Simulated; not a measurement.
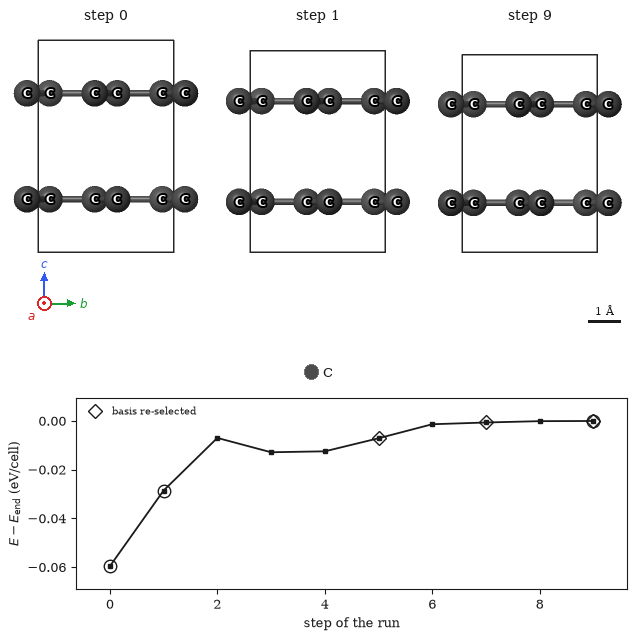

Frames of a relaxation of a crystal of C (set up in Fmmm), marked on the history of the run. Style: ball-and-stick. Shown: the conventional cell (2 times the calculation's cell), along the a axis. Lengths and directions refer to the drawn axes.

Case: relaxed at 6 GPa.

Level of theory: DFT PBEsol, scalar-relativistic, plane waves, PAW. Set-up: plane-wave cutoff 420 eV; k-point mesh 18 × 18 × 6; occupations fermi dirac; smearing width 0.15 eV; target pressure 6 GPa; no spin polarisation; cell and atoms relaxed; force threshold 0.001 eV/Å; at most 60 steps.

Describe the path.

No atom moves by more than 0.005 Å relative to the cell. The volume changes by −7.4 %, with a 2.455 → 2.449 Å (−0.3 %), b 4.250 → 4.236 Å (−0.3 %), c 6.652 → 6.198 Å (−6.8 %). Near-neighbour distances that change, for instance: C–C 1.417 → 1.413 Å. The space group stays Fmmm (No. 69). After 6 accepted moves (9 points after the start) the energy has risen by 59.6 meV per cell of the calculation. With the target pressure of 6 GPa, the enthalpy E + pV changes by −36.4 meV per cell of the calculation. The largest force component goes from 0.00028 to under 0.0001 eV/Å. The pressure goes from 1.99 to 6.00 GPa. The SCF was repeated 3 times at an unchanged geometry on a basis and grid sized afresh for the cell, which shifted the energy by 5.4 meV per cell of the calculation at most. From step 0 to 1: volume −5.3 %, energy +31.1 meV per cell of the calculation. From step 1 to 9: volume −2.2 %, energy +28.5 meV per cell of the calculation.

Limits of the set-up: layers or molecules are held without a dispersion correction, so any spacing between them is unreliable.

The PBEsol cell relaxation behind this (4 atoms in its input) took 1.8 min of wall time on one thread of Arm Neoverse V1, with a peak memory of 0.42 GiB. The command was `dft run input.yaml --threads 1 --pin off --max-ram 3072MiB --backend cpu --events-out ev --progress --plain --runs-dir out`. The host was shared, and the program was a development build.
